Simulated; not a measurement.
Consider RbVF3.

Input

```
crystal:
  lattice:
    - [4.2598799157, 0.0, 0.0]
    - [0.0, 4.2598799157, 0.0]
    - [0.0, 0.0, 4.2598799157]
  atoms:
    - { symbol: Rb, position: [0.0, 0.0, 0.0] }
    - { symbol: V, position: [0.5, 0.5, 0.5], spin: 2.5 }
    - { symbol: F, position: [0.5, 0.5, 0.0] }
    - { symbol: F, position: [0.0, 0.5, 0.5] }
    - { symbol: F, position: [0.5, 0.0, 0.5] }
basis:
  ecutwfc: 500
kpoints:
  mp_grid: { grid: [8, 8, 8] }
hamiltonian:
  xc: r2scan
scf:
  occupations: { method: gaussian, width: 0.02 }
output:
  forces: true
  stress: true
  eigenvalues: true
  populations: true
  write_density: true
  write_potential: true
  elf: true
  volumetric_format: npy
magnetization:
  spin_polarized: true
```

Launched as:

```sh
dft run input.yaml --threads 1 --pin off --max-ram 2560MiB --backend cpu --events-out ev --progress --plain --runs-dir out
```

Below, planes, directions and counts refer to the conventional cell (a = 4.26 Å, b = 4.26 Å, c = 4.26 Å, α = 90.00°, β = 90.00°, γ = 90.00°).

Space group Pm-3m; changed on purpose from its base cell (volume × 1.06); computed pressure about −4 GPa in this cell; spin-polarised.

Method: DFT r2SCAN, scalar-relativistic, plane waves, PAW.

Predict the valence pseudo-density, electron localisation function and spin density between the atoms.

V–F (2.13 Å): ρ is about 0.32 e/Å³ halfway; the ELF peaks at about 0.80 in the valence shell of F, 0.6 Å from its nucleus, and is about 0.05 at the midpoint: no localised pair shows between them.
Rb–F (3.01 Å): ρ at the midpoint is about 0.08 e/Å³; the ELF is about 0 at the midpoint; a largely ionic contact.
The spin density sits on V: +2.3 μB in one cell of 5 atoms: parallel moments, as they must be, since the calculation's own cell holds one magnetic site. The cell of the calculation (5 atoms) carries 3.0 μB of net spin moment.

Does the calculation make it a metal, or give it a gap?

It is gapped, with a Kohn–Sham gap of 2.0 eV on the k-point mesh (the band edges may lie off the mesh, which would make the gap smaller).

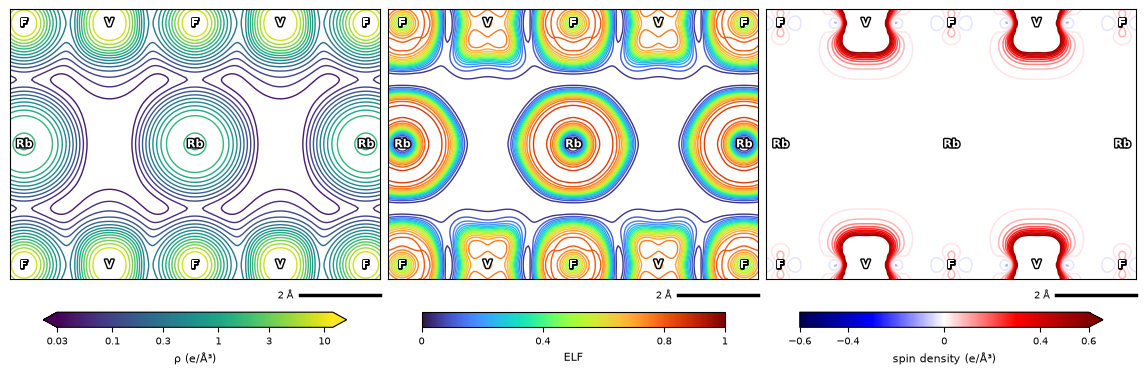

Computed valence pseudo-density, electron localisation function and spin density on the (110) plane of the conventional cell, in this order. 

Core electrons are frozen (PAW), and the valence fields are smoothed inside the atomic spheres.

Cost: a run of the r2SCAN single point behind this (5 atoms in its input) needed 35 s on one thread of Arm Neoverse V2. The host was shared with other jobs. The program was a development build.
